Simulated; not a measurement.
Read the following structure.

```cif
data_structure
_symmetry_space_group_name_H-M 'P 1'
_symmetry_Int_Tables_number 1
_cell_length_a 6.0751
_cell_length_b 10.2921
_cell_length_c 5.8416
_cell_angle_alpha 90.000
_cell_angle_beta 112.683
_cell_angle_gamma 90.000
_cell_volume 336.99
loop_
_atom_site_label
_atom_site_type_symbol
_atom_site_fract_x
_atom_site_fract_y
_atom_site_fract_z
_atom_site_occupancy
Na1 Na 0.75635 0.98195 0.74699 1
Na2 Na 0.24365 0.48195 0.75301 1
Na3 Na 0.24365 0.01805 0.25301 1
Na4 Na 0.75635 0.51805 0.24699 1
B1 B 0.27552 0.90875 0.72592 1
B2 B 0.72448 0.40875 0.77408 1
B3 B 0.72448 0.09125 0.27408 1
B4 B 0.27552 0.59125 0.22592 1
H1 H 0.38430 0.09288 0.85455 1
H2 H 0.61570 0.59288 0.64545 1
H3 H 0.61570 0.90712 0.14545 1
H4 H 0.38430 0.40712 0.35455 1
H5 H 0.13480 0.80747 0.92883 1
H6 H 0.86520 0.30747 0.57117 1
H7 H 0.86520 0.19253 0.07117 1
H8 H 0.13480 0.69253 0.42883 1
H9 H 0.97231 0.87959 0.42105 1
H10 H 0.02769 0.37959 0.07895 1
H11 H 0.02769 0.12041 0.57895 1
H12 H 0.97231 0.62041 0.92105 1
H13 H 0.49580 0.74858 0.85181 1
H14 H 0.50420 0.24858 0.64819 1
H15 H 0.50420 0.25142 0.14819 1
H16 H 0.49580 0.75142 0.35181 1
O1 O 0.32879 0.04727 0.69399 1
O2 O 0.67121 0.54727 0.80601 1
O3 O 0.67121 0.95273 0.30601 1
O4 O 0.32879 0.45273 0.19399 1
O5 O 0.14200 0.90013 0.88659 1
O6 O 0.85800 0.40013 0.61341 1
O7 O 0.85800 0.09987 0.11341 1
O8 O 0.14200 0.59987 0.38659 1
O9 O 0.14089 0.85470 0.47673 1
O10 O 0.85911 0.35470 0.02327 1
O11 O 0.85911 0.14530 0.52327 1
O12 O 0.14089 0.64530 0.97673 1
O13 O 0.51015 0.84123 0.83492 1
O14 O 0.48985 0.34123 0.66508 1
O15 O 0.48985 0.15877 0.16508 1
O16 O 0.51015 0.65877 0.33492 1
```

### Before looking at a picture, describe the arrangement of atoms.

Chemical formula NaBH4O4. The lattice is primitive monoclinic and the space group P2_1/c (No. 14). There are 40 atoms in the cell: 4 Na, 4 B, 16 H, 16 O. Every Na atom has six O at 2.28 to 2.58 Å as neighbours. The coordination shell of B holds four O in a tetrahedral arrangement at 1.46 to 1.49 Å. H bonds to one O at 0.97 to 0.99 Å. Counting atoms within bonding range gives coordination numbers of O 3 to 4 (mean 3.5). The contacts within bonding distance build NaBH4O4 layers parallel to (010).

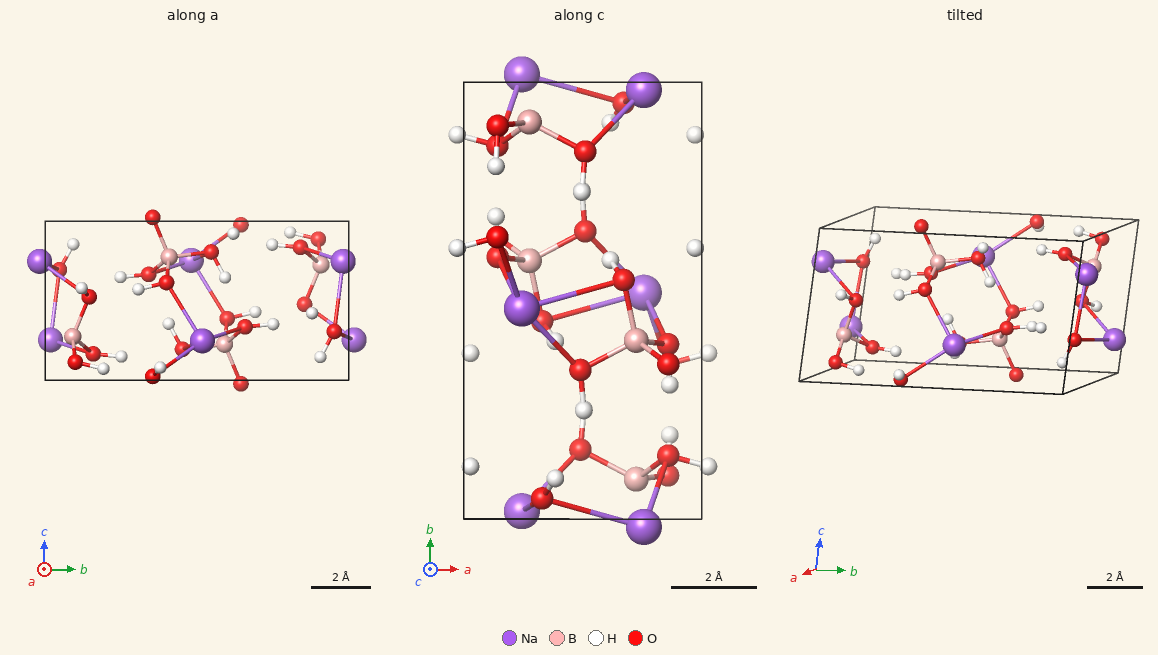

A ball-and-stick rendering, viewed along the a axis, along the c axis and slightly off an axis. The edges of the conventional unit cell are marked. Colours: sodium purple, boron pink, hydrogen white, oxygen red.

The cell started as a structure listed in the Materials Project. Earlier steps of the study may have refined or changed the cell and positions. The program was used for an electronic-structure calculation on it.

Time and hardware: the run behind this (40 atoms in its input) took 2.5 min (wall time) on one thread of Arm Neoverse V2. The command was `dft run input.yaml --threads 1 --pin off --max-ram 2560MiB --backend cpu --events-out ev --progress --plain --runs-dir out`. The host was shared, so the time is rough. The program was a development build.
